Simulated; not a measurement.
TaN: geometry relaxation (part 1 of 2)

- system: TaN (slab, 12 atoms in the cell)
- method: DFT PBEsol, scalar-relativistic, plane waves, PAW, no spin polarisation

The structure derives from an entry of the Crystallography Open Database. The input holds or restrains some coordinates. It belongs to a series of runs on one base structure; here: clean slab, lower half held.

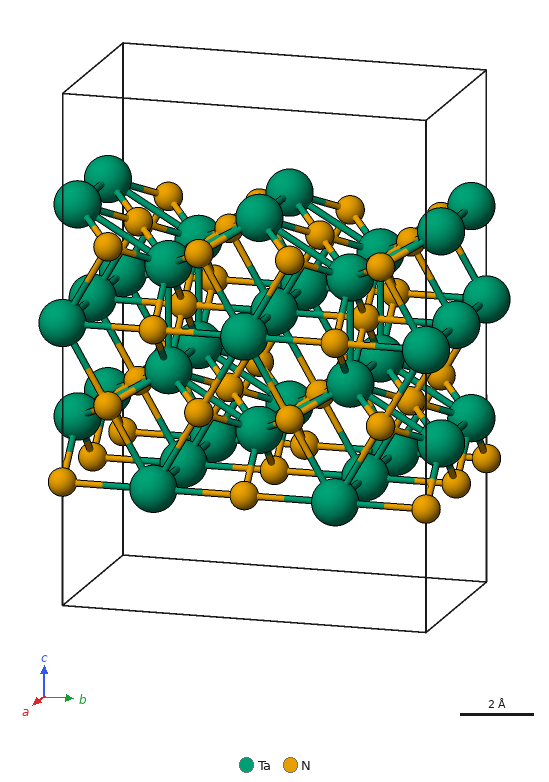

The starting structure (ball-and-stick view of the 2 × 2 repeat of the cell, with the vacuum cut short, seen slightly off an axis). An atom can appear more than once, as a periodic image.

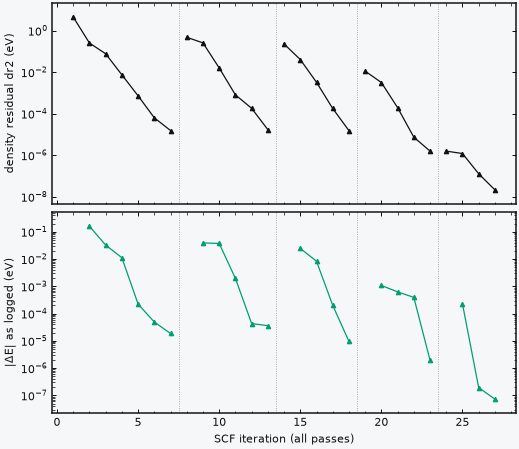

Convergence of the self-consistent field: density residual dr2 and size of the energy change against the SCF iteration. The dotted lines part the SCF passes of the relaxation: geometry steps, rejected trials and re-solves on a re-selected basis. The 5 passes take 4 to 7 iterations each, 27 in all.

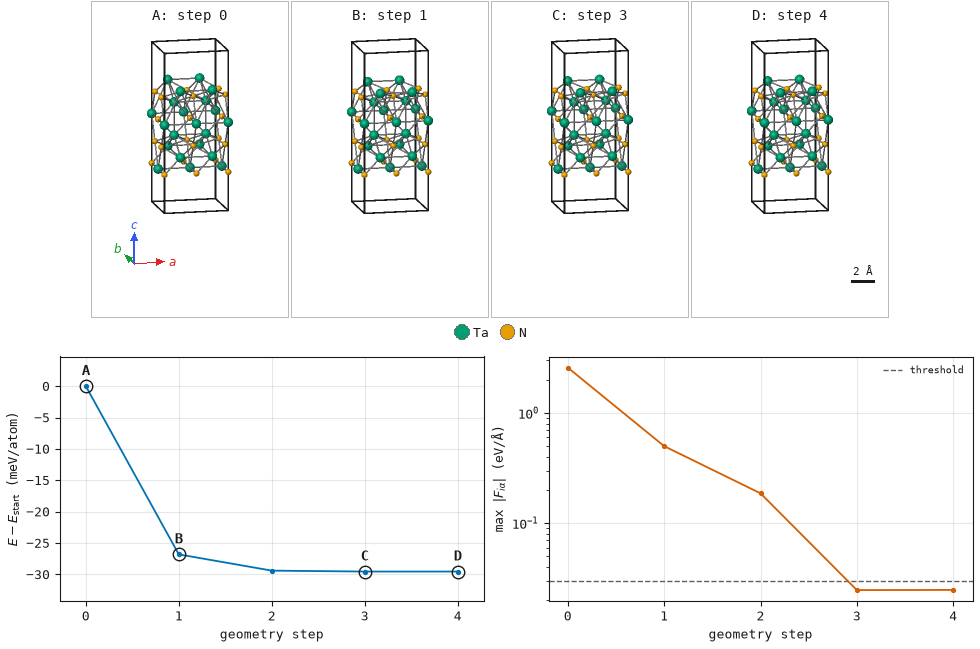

Frames of the restrained relaxation (ball-and-stick view of the 2 × 1 repeat of the cell, with the vacuum cut short, seen slightly off an axis) above the curves, on which the letters mark them (the first geometry is step 0 here and step 1 in the log).

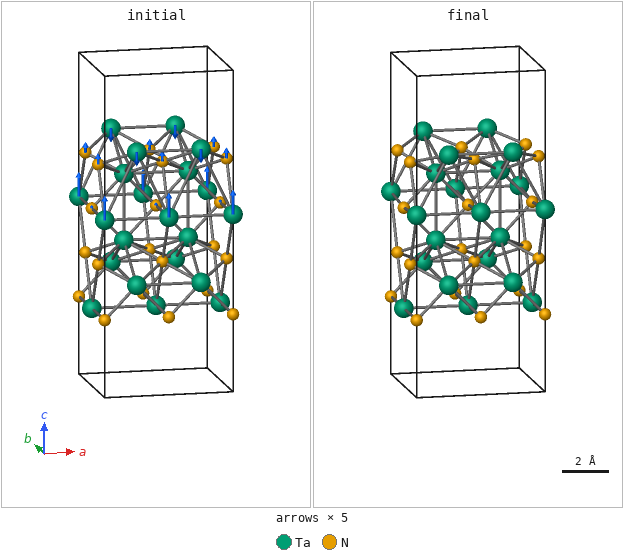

Before (left) and after (right) the restrained relaxation, at one scale (ball-and-stick view of the 2 × 1 repeat of the cell, with the vacuum cut short, seen slightly off an axis). The blue arrows give the displacements, magnified 5 times. The energy falls by 29.5 meV per atom in 4 geometry steps. The largest force component left free by the constraints goes from 2.6 to 0.025 eV/Å. The atom that moves furthest is Ta7 (0.22 Å). By element the largest moves are Ta 0.22 Å, N 0.10 Å. The cell stays as it was. Distances before and after: Ta7–Ta12 3.337 → 3.025 Å, N4–Ta7 2.603 → 2.798 Å, Ta7–N10 2.603 → 2.502 Å, Ta9–Ta12 3.005 → 2.936 Å. Among the angles that change: Ta7–N8–Ta7 180.0° → 171.5°, Ta9–N11–Ta12 180.0° → 171.7°, Ta7–N11–Ta12 90.0° → 83.1°. (Atoms are counted from 1 in the order of the input.)

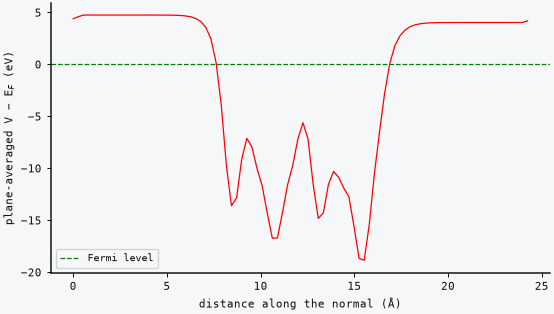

Plane average of the electrostatic potential energy of an electron across the cell, from the Fermi level. The vacuum level lies 4.02 eV above the Fermi level on the upper side and 4.74 eV on the lower.

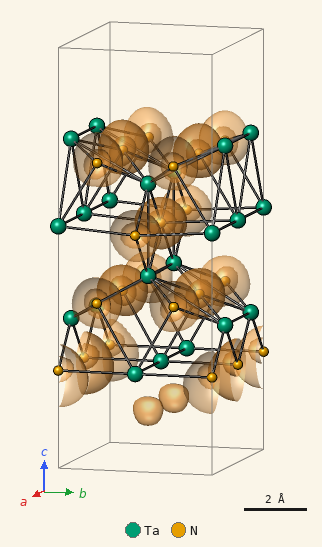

Isosurface of the electron localisation function at 0.7 (orange), seen slightly off an axis. Only the valence region is drawn (cores and ρ < 0.01 e/Å³ removed). Sticks mark near contacts. Values along some short contacts: Ta–N (2.03 Å): the ELF peaks at about 0.80 in the valence shell of N, 0.6 Å from its nucleus, and drops to about 0.25 between the two atoms; no shared pair; the contact is polar. Ta–Ta (2.90 Å): the ELF is about 0.15 at the midpoint; no localised pair between them. In a PAW calculation such maps are meaningful between the atoms, not at the nuclei.

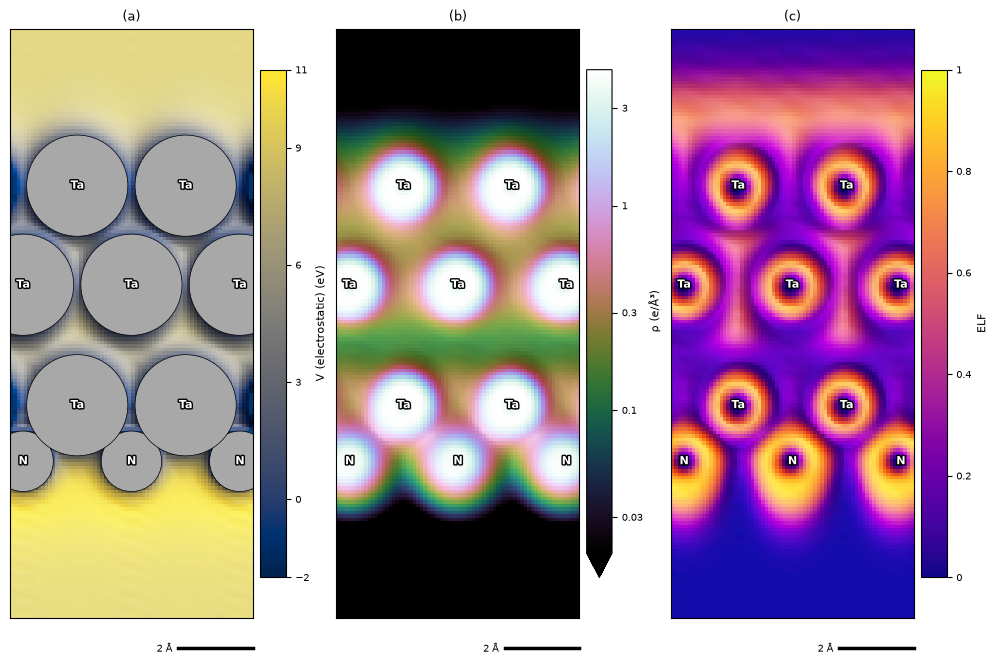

(a) electrostatic potential (local pseudopotential plus Hartree) felt by an electron; (b) valence electron density; (c) electron localisation function on the (010) plane of the calculation cell, a cut from vacuum to vacuum. Grey discs, where drawn, cover atomic cores. Ta–Ta (2.90 Å): ρ is about 0.3 e/Å³ halfway; the ELF is about 0.15 at the midpoint; no localised pair between them. Ta–N (2.09 Å): ρ is about 0.82 e/Å³ halfway; the ELF is about 0.35 at the midpoint. Ta–Ta (3.02 Å): ρ is about 0.27 e/Å³ halfway; the ELF is about 0.30 at the midpoint (no localised pair between them). The density dies away to nearly zero in the vacuum. The strong features right at Ta lie inside the PAW spheres (semicore, d or f shells) and say nothing about bonding.

These pictures come from the run below.

Input file:
```yaml
crystal:
  lattice:
    - [2.9035873909, 0.0, 0.0]
    - [0.0, 5.2050894151, 0.0]
    - [0.0, 0.0, 24.5128994374]
  atoms:
    - { symbol: Ta, position: [0.0, 0.5, 0.3467562057] }
    - { symbol: "N", position: [0.0, 0.0, 0.3467562057] }
    - { symbol: Ta, position: [0.5, 0.0, 0.4080537234] }
    - { symbol: "N", position: [0.0, 0.25, 0.4387024823] }
    - { symbol: "N", position: [0.0, 0.75, 0.4387024823] }
    - { symbol: Ta, position: [0.5, 0.5, 0.4693512411] }
    - { symbol: Ta, position: [0.0, 0.0, 0.5306487589] }
    - { symbol: "N", position: [0.0, 0.5, 0.5306487589] }
    - { symbol: Ta, position: [0.5, 0.5, 0.5919462766] }
    - { symbol: "N", position: [0.0, 0.75, 0.6225950354] }
    - { symbol: "N", position: [0.0, 0.25, 0.6225950354] }
    - { symbol: Ta, position: [0.5, 0.0, 0.6532437943] }
basis:
  ecutwfc: 420
kpoints:
  mp_grid: { grid: [10, 6, 1] }
hamiltonian:
  xc: pbesol
scf:
  occupations: { method: gaussian, width: 0.1 }
output:
  forces: true
  eigenvalues: true
  write_density: true
  write_potential: true
  elf: true
  volumetric_format: npy
relax:
  adjacent_minimum: "off"
  f_tol: 0.03
  max_steps: 70
  constraints: [{ sites: [0, 1, 2, 3, 4, 5] }]
efield:
  axis: 3
  dipole_correction: true
  ramp_width: 0.04
```

Command:
```bash
dft run input.yaml --threads 2 --pin off --max-ram 5120MiB --backend cpu --events-out ev --progress --plain --runs-dir out
```

Output:
```
Engine: dft, aarch64-unknown-linux-gnu
Pseudopotentials: kind: paw
Pseudopotential: Ta, paw, valence charge 13, recommended cutoff 420 eV (normal), Ta.paw
Pseudopotential: N, paw, valence charge 5, recommended cutoff 420 eV (normal), N.paw
Functional definition: PBEsol
  exchange = pbesol_x
  correlation = pbesol_c
Crystal: 12 atoms, lattice volume = 370.474 Å³
Basis set: ecut = 420 eV, 7169 PW (Γ), exchange–correlation on 40×72×360 points (8 copies of the dense FFT grid, shifted against one another)
Bands: 66, of which v1, the nominal top of the filled ones, is band 54 counted from 1 (53 counted from 0)
Symmetry: 4 space group operations
Space group: Pmm2 (ITA 25), of the structure as read, at distance tolerance 7.2e-5 Å
k-points: 24 of 60
Non-local potential: Ta, projectors of the file, l = 0: 3, l = 1: 2, l = 2: 2, l = 3: 1
Non-local potential: N, projectors of the file, l = 0: 2, l = 1: 2, l = 2: 1
PAW form: soft (Blöchl's): semilocal exchange-correlation on the pseudo side does not see the compensation charge
PAW frozen core: Ta, regenerated for the run's functional, and the local potential with it (the file was generated under x = pbe(κ = 0.804, μ = 0.2195149727645171), c = pbe(β = 0.06672455060314922))
PAW frozen core: N, regenerated for the run's functional, and the local potential with it (the file was generated under x = pbe(κ = 0.804, μ = 0.2195149727645171), c = pbe(β = 0.06672455060314922))
PAW one-centre angular grid: Ta, 590 points (default); XC on 64 Gauss nodes
PAW one-centre angular grid: N, 110 points (default); XC on 64 Gauss nodes
Initial density: superposition of atomic densities (neutral atoms: chi_scale 0, normalization atom), corrected by the library's trained network
Initial wavefunctions: pseudopotential atomic-orbital guess
Functional: x = pbesol(κ = 0.804, μ = 0.12345679012345678), c = pbesol(β = 0.046)
SCF iter   1: F=—  HF=-61114.749767 eV  |F-HF|=—  |Δ(HF+E_count)|=         —  Δρ=1.13e-2  dr2=4.50e0  ethr=1.77e-3  p=0.032 e·Å  D=1.58e-2 V/Å  ΔV_dip=-0.39 eV  dr2_dipole=5.14e-1  V_vac-E_F(+/−)=4.70/5.09 eV  ⟨swp⟩=9.0  Hψ=8175  notcnv=0
efield: sawtooth ramp at fractional position 0.9800 (placed from the atoms, in the widest stretch of the axis that holds none; the zero of the levels goes with the place), width 0.0400; the density the first Hamiltonian is built on has a dipole p = 0.032 e·Å; the dipole correction subtracts the counter field D = 1.58e-2 V/Å, which shifts the + side's vacuum level by -0.39 eV against the − side's; the planar-averaged density in the ramp window peaks in size at 3.6e-5 e/Å³
preconditioner: auto → LDOS  [metal: Δε(μ)=0.018 eV  Ē_g=8.319 eV  σ=0.100 eV  W_gap=0.10  n_scr=52 (ndim 8)  ℏωp=14.9 eV  f_vac=0.555  D(μ)=5.97/eV (n_scr^D=30)  β→1.0]
SCF iter   2: F=—  HF=-61114.590679 eV  |F-HF|=—  |Δ(HF+E_count)|=   1.59e-1  Δρ=7.01e-3  dr2=2.53e-1  ethr=1.77e-3  p=0.031 e·Å  D=1.51e-2 V/Å  ΔV_dip=-0.37 eV  dr2_dipole=1.56e-2  V_vac-E_F(+/−)=4.41/4.78 eV  ⟨swp⟩=2.8  Hψ=2551  notcnv=0  defer=97
SCF iter   3: F=—  HF=-61114.558189 eV  |F-HF|=—  |Δ(HF+E_count)|=   3.25e-2  Δρ=3.59e-3  dr2=7.67e-2  ethr=2.34e-4  p=0.024 e·Å  D=1.17e-2 V/Å  ΔV_dip=-0.29 eV  dr2_dipole=2.73e-6  V_vac-E_F(+/−)=4.49/4.77 eV  ⟨swp⟩=2.5  Hψ=2723  notcnv=0  defer=98
SCF iter   4: F=—  HF=-61114.546971 eV  |F-HF|=—  |Δ(HF+E_count)|=   1.12e-2  Δρ=8.60e-4  dr2=7.42e-3  ethr=7.10e-5  p=0.022 e·Å  D=1.07e-2 V/Å  ΔV_dip=-0.26 eV  dr2_dipole=2.83e-4  V_vac-E_F(+/−)=4.48/4.75 eV  ⟨swp⟩=2.0  Hψ=2240  notcnv=0  defer=95
SCF iter   5: F=—  HF=-61114.546748 eV  |F-HF|=—  |Δ(HF+E_count)|=   2.23e-4  Δρ=2.98e-4  dr2=7.22e-4  ethr=6.87e-6  p=0.020 e·Å  D=9.82e-3 V/Å  ΔV_dip=-0.24 eV  dr2_dipole=2.71e-5  V_vac-E_F(+/−)=4.48/4.73 eV  ⟨swp⟩=2.1  Hψ=2309  notcnv=0  defer=94
SCF iter   6: F=—  HF=-61114.546797 eV  |F-HF|=—  |Δ(HF+E_count)|=   4.91e-5  Δρ=1.28e-4  dr2=6.30e-5  ethr=6.68e-7  p=0.019 e·Å  D=9.14e-3 V/Å  ΔV_dip=-0.22 eV  dr2_dipole=2.78e-6  V_vac-E_F(+/−)=4.49/4.71 eV  ⟨swp⟩=2.1  Hψ=2256  notcnv=0  defer=94
SCF iter   7: F=-61114.546813 eV  HF=-61114.546816 eV  |F-HF|=2.13e-6  |Δ(HF+E_count)|=   1.86e-5  Δρ=6.08e-5  dr2=1.54e-5  ethr=2.08e-8  p=0.018 e·Å  D=8.83e-3 V/Å  ΔV_dip=-0.22 eV  dr2_dipole=8.70e-7  V_vac-E_F(+/−)=4.49/4.71 eV  ⟨swp⟩=27.6  Hψ=20376  notcnv=0
SCF 1 converged in 7 iterations: F = -61114.546813 eV  dr2 = 1.54e-5
  greatest PAW one-centre occupation: 1.000 electrons in one spin orbital (limit 2), on the Ta atom at site 8 (counted from 0), in its partial waves of l = 0
relax step   1: F+E_penalty+E_count = -61114.54681339 eV  Δ(F+E_penalty+E_count) = +0.000e0 eV  max|allowed force component| = 2.582e0 eV/Å  Δτ_max = 0.0000 Å  (7 SCF iters, dr2 threshold 2.25e-5 eV, accepted)
Initial density: handed on by an earlier stage of this run
Initial wavefunctions: those handed on with the density
iter 1 solved again at ethr=4.87e-4 eV; its pass at ethr=3.10e-3 eV (dr2=5.26e-1 eV) is discarded
SCF iter   1: F=—  HF=-61114.946625 eV  |F-HF|=—  |Δ(HF+E_count)|=         —  Δρ=8.47e-3  dr2=4.77e-1  ethr=4.87e-4  p=0.018 e·Å  D=8.83e-3 V/Å  ΔV_dip=-0.22 eV  dr2_dipole=9.77e-2  V_vac-E_F(+/−)=4.45/4.67 eV  ⟨swp⟩=2.1  Hψ=6302  notcnv=0  defer=119
efield: sawtooth ramp at fractional position 0.9800 (handed on by an earlier solve), width 0.0400; the density the first Hamiltonian is built on has a dipole p = 0.018 e·Å; the dipole correction subtracts the counter field D = 8.83e-3 V/Å, which shifts the + side's vacuum level by -0.22 eV against the − side's; the planar-averaged density in the ramp window peaks in size at 5.4e-6 e/Å³
preconditioner: auto → LDOS  [metal: Δε(μ)=0.026 eV  Ē_g=8.455 eV  σ=0.100 eV  W_gap=0.15  n_scr=52 (ndim 8)  ℏωp=14.9 eV  f_vac=0.560  D(μ)=6.10/eV (n_scr^D=30)  β→1.0]
SCF iter   2: F=—  HF=-61114.907692 eV  |F-HF|=—  |Δ(HF+E_count)|=   3.89e-2  Δρ=4.42e-3  dr2=2.56e-1  ethr=4.42e-4  p=0.057 e·Å  D=2.80e-2 V/Å  ΔV_dip=-0.69 eV  dr2_dipole=2.12e-2  V_vac-E_F(+/−)=4.03/4.71 eV  ⟨swp⟩=3.1  Hψ=2853  notcnv=0  defer=119
SCF iter   3: F=—  HF=-61114.870379 eV  |F-HF|=—  |Δ(HF+E_count)|=   3.73e-2  Δρ=1.25e-3  dr2=1.59e-2  ethr=2.37e-4  p=0.050 e·Å  D=2.46e-2 V/Å  ΔV_dip=-0.60 eV  dr2_dipole=2.07e-3  V_vac-E_F(+/−)=4.12/4.72 eV  ⟨swp⟩=2.3  Hψ=2905  notcnv=0  defer=119
SCF iter   4: F=—  HF=-61114.868423 eV  |F-HF|=—  |Δ(HF+E_count)|=   1.96e-3  Δρ=3.70e-4  dr2=8.05e-4  ethr=1.48e-5  p=0.057 e·Å  D=2.76e-2 V/Å  ΔV_dip=-0.68 eV  dr2_dipole=1.45e-7  V_vac-E_F(+/−)=4.05/4.73 eV  ⟨swp⟩=3.0  Hψ=2690  notcnv=0  defer=119
SCF iter   5: F=—  HF=-61114.868466 eV  |F-HF|=—  |Δ(HF+E_count)|=   4.32e-5  Δρ=1.71e-4  dr2=1.81e-4  ethr=7.45e-7  p=0.058 e·Å  D=2.84e-2 V/Å  ΔV_dip=-0.70 eV  dr2_dipole=4.32e-5  V_vac-E_F(+/−)=4.03/4.73 eV  ⟨swp⟩=2.4  Hψ=2670  notcnv=0  defer=119
SCF iter   6: F=-61114.868492 eV  HF=-61114.868502 eV  |F-HF|=1.03e-5  |Δ(HF+E_count)|=   3.59e-5  Δρ=5.94e-5  dr2=1.70e-5  ethr=9.26e-8  p=0.059 e·Å  D=2.89e-2 V/Å  ΔV_dip=-0.71 eV  dr2_dipole=2.07e-6  V_vac-E_F(+/−)=4.02/4.73 eV  ⟨swp⟩=27.5  Hψ=20242  notcnv=0
SCF 2 converged in 6 iterations: F = -61114.868492 eV  dr2 = 1.70e-5
relax step   2: F+E_penalty+E_count = -61114.86849201 eV  Δ(F+E_penalty+E_count) = -3.217e-1 eV  max|allowed force component| = 5.003e-1 eV/Å  Δτ_max = 0.1962 Å  (6 SCF iters, dr2 threshold 1.00e-4 eV, accepted)
SCF iter   1: F=—  HF=-61114.932628 eV  |F-HF|=—  |Δ(HF+E_count)|=         —  Δρ=5.27e-3  dr2=2.27e-1  ethr=1.54e-3  p=0.059 e·Å  D=2.89e-2 V/Å  ΔV_dip=-0.71 eV  dr2_dipole=3.57e-2  V_vac-E_F(+/−)=4.02/4.73 eV  ⟨swp⟩=4.0  Hψ=3237  notcnv=0  defer=122
efield: sawtooth ramp at fractional position 0.9800 (handed on by an earlier solve), width 0.0400; the density the first Hamiltonian is built on has a dipole p = 0.059 e·Å; the dipole correction subtracts the counter field D = 2.89e-2 V/Å, which shifts the + side's vacuum level by -0.71 eV against the − side's; the planar-averaged density in the ramp window peaks in size at 4.8e-6 e/Å³
preconditioner: auto → LDOS  [metal: Δε(μ)=0.014 eV  Ē_g=8.396 eV  σ=0.100 eV  W_gap=0.08  n_scr=52 (ndim 8)  ℏωp=14.9 eV  f_vac=0.557  D(μ)=6.42/eV (n_scr^D=34)  β→1.0]
SCF iter   2: F=—  HF=-61114.908098 eV  |F-HF|=—  |Δ(HF+E_count)|=   2.45e-2  Δρ=2.70e-3  dr2=4.04e-2  ethr=2.10e-4  p=0.057 e·Å  D=2.80e-2 V/Å  ΔV_dip=-0.69 eV  dr2_dipole=4.69e-4  V_vac-E_F(+/−)=4.05/4.73 eV  ⟨swp⟩=2.5  Hψ=2710  notcnv=0  defer=121
SCF iter   3: F=—  HF=-61114.899786 eV  |F-HF|=—  |Δ(HF+E_count)|=   8.31e-3  Δρ=6.94e-4  dr2=3.24e-3  ethr=3.75e-5  p=0.059 e·Å  D=2.90e-2 V/Å  ΔV_dip=-0.71 eV  dr2_dipole=1.10e-4  V_vac-E_F(+/−)=4.02/4.73 eV  ⟨swp⟩=2.8  Hψ=2249  notcnv=0  defer=121
SCF iter   4: F=—  HF=-61114.899586 eV  |F-HF|=—  |Δ(HF+E_count)|=   2.00e-4  Δρ=1.76e-4  dr2=1.77e-4  ethr=3.00e-6  p=0.059 e·Å  D=2.88e-2 V/Å  ΔV_dip=-0.71 eV  dr2_dipole=7.27e-6  V_vac-E_F(+/−)=4.03/4.73 eV  ⟨swp⟩=3.0  Hψ=2759  notcnv=0  defer=121
SCF iter   5: F=-61114.899572 eV  HF=-61114.899577 eV  |F-HF|=4.81e-6  |Δ(HF+E_count)|=   9.56e-6  Δρ=5.19e-5  dr2=1.52e-5  ethr=1.45e-8  p=0.059 e·Å  D=2.89e-2 V/Å  ΔV_dip=-0.71 eV  dr2_dipole=3.85e-9  V_vac-E_F(+/−)=4.03/4.73 eV  ⟨swp⟩=25.5  Hψ=19818  notcnv=0
SCF 3 converged in 5 iterations: F = -61114.899572 eV  dr2 = 1.52e-5
relax step   3: F+E_penalty+E_count = -61114.89957172 eV  Δ(F+E_penalty+E_count) = -3.108e-2 eV  max|allowed force component| = 1.866e-1 eV/Å  Δτ_max = 0.0761 Å  (5 SCF iters, dr2 threshold 1.56e-5 eV, accepted)
```
